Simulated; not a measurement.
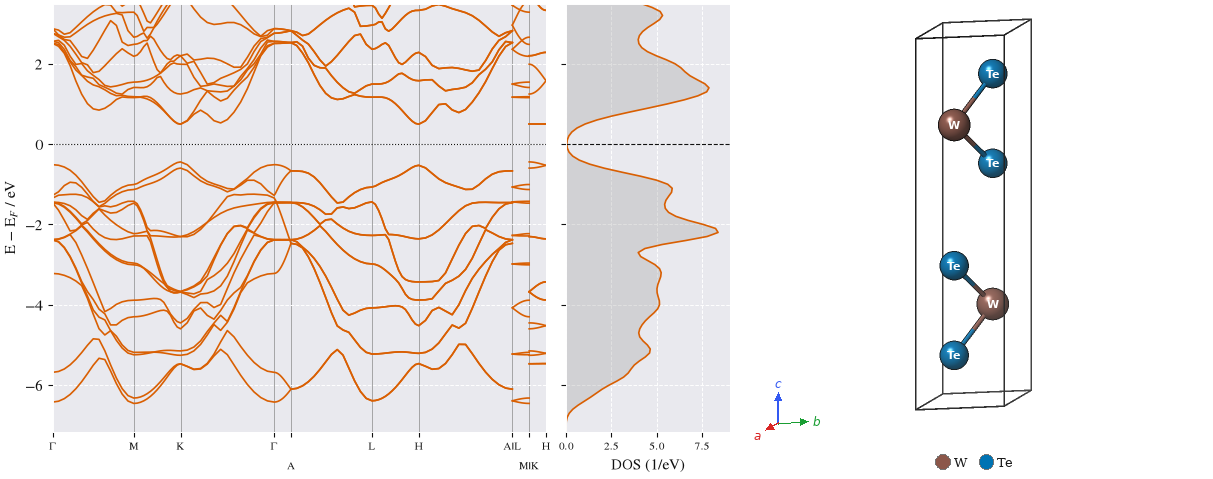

Band structure and density of states, beside the structure. Energies are counted from the Fermi level. The DOS curve is built from the levels of the k mesh with Gaussians 0.55 eV wide, which also blur the band edges; ripples of that width can come from the mesh.

System: WTe$_{2}$, space group P6_3/mmc (No. 194), 6 atoms in the cell; a = 3.562 Å, c = 14.847 Å (hexagonal axes).

Computed with an electronic-structure code: LDA, built-in PAW, no spin polarisation, no spin-orbit coupling, 9×9×2 k mesh, 420 eV cutoff, Fermi-Dirac smearing of 0.05 eV.

Question: Read off the fundamental gap and say whether it is direct.

Answer: A semiconductor. The gap along this path is 0.94 eV and direct: both edges lie at K. At Γ the top valence band lies only 0.07 eV lower.

Question: How many bands meet at the valence-band top?

Answer: The top valence level at K is a single band, not degenerate (spin aside). The next level lies only 0.15 eV lower.

Question: How much do the top valence band and the lowest conduction band disperse along the path?

Answer: The top valence band spans 1.0 eV and the lowest conduction band 2.0 eV.

Question: What are the direct gaps at K, Γ and M?

Answer: The direct gaps are 0.94 eV at K, 3.02 eV at Γ and 2.16 eV at M.

Spin-orbit coupling is left out, which matters for W and Te. The PAW data sets were made with another functional. LDA, GGA and most meta-GGA functionals understate gaps. The cell is at −4 GPa in this functional. The usual form of WTe2 is orthorhombic (Td).

Cost: a run of the LDA band structure behind this (6 atoms in its input) took 44 s of wall time on one thread of Intel Xeon at 2.3 GHz, with a peak memory of 0.8 GiB. Launch command: `dft run input.yaml --threads 1 --pin off --max-ram 3584MiB --backend cpu --events-out ev --progress --plain --runs-dir out`. The host was shared with other jobs. The program was a development build.
